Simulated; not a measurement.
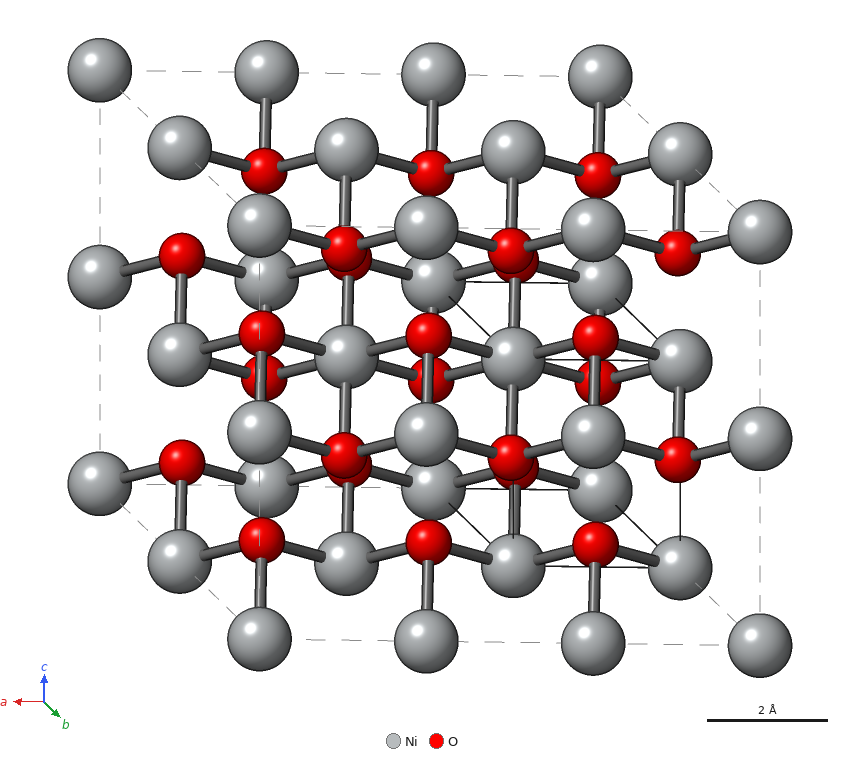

This ball-and-stick model is shown from a general direction. Shown are 3×2×2 repeats of the conventional unit cell, one of them outlined in solid lines.

What is this?

The solid is NiO₂. Its lattice is primitive hexagonal, its space group P-3m1 (No. 164). This arrangement goes by the name cadmium iodide (CdI₂, 1T) type. With Z = 1, the cell contains 1 Ni, 2 O. The neighbours of Ni are six O in a distorted octahedral arrangement at about 1.9 Å. The O atoms are each bonded to three Ni in a trigonal pyramidal arrangement at about 1.9 Å. The contacts within bonding distance build NiO2 layers parallel to (001).

It goes back to a structure listed in the Materials Project. It was relaxed at fixed volume with DFT PBE+D3(BJ), scalar-relativistic, plane waves, PAW.

At this level of theory the cell isn't at rest (compressed, at 5 GPa), so its distances can differ from those at equilibrium, the more so the softer the solid.

Cost: the PBE+D3(BJ) fixed-volume relaxation behind this (3 atoms in its input) took 13 s on one thread of Intel Xeon 6975P-C (Granite Rapids), with a peak memory of 0.38 GiB. The host was shared with other jobs. The program was a development build.
